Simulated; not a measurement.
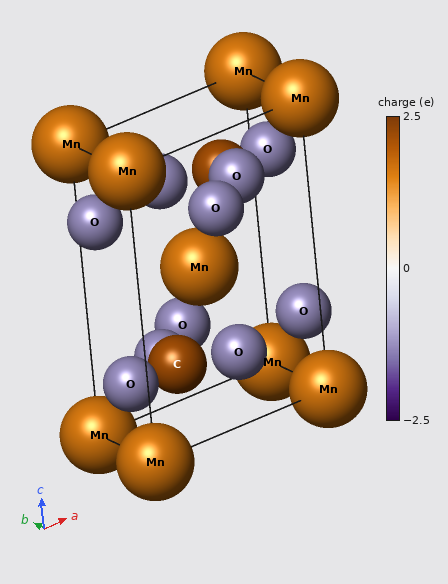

View slightly off an axis, drawn as a spheres-only model. The lines enclose the cell (the run's own, in a reduced setting); boundary atoms appear with their images. The atoms of this MnCO3 cell are coloured by their Bader charge.

Calculation details: DFT, PAW plane waves, PBE+U; cutoff 420 eV, k-points about 0.31 Å⁻¹ apart, cold smearing of 0.21 eV, U_eff = 6.63 eV on Mn d, collinear spins. The state is ferromagnetic.

> Who donates electrons here and who accepts them?

Most positive: C; most negative: O. Charges: about Mn +1.6 e; C +2.2 e; O -1.3 e.

Note that this is a structure as deposited in the Crystallography Open Database, scaled to 103.4 % of the listed volume, and that it hasn't been relaxed. An electronic-structure calculation with the program was run on it.

The run behind this (10 atoms in its input) took 45 s on 2 threads (processor not recorded). The program was a development build.
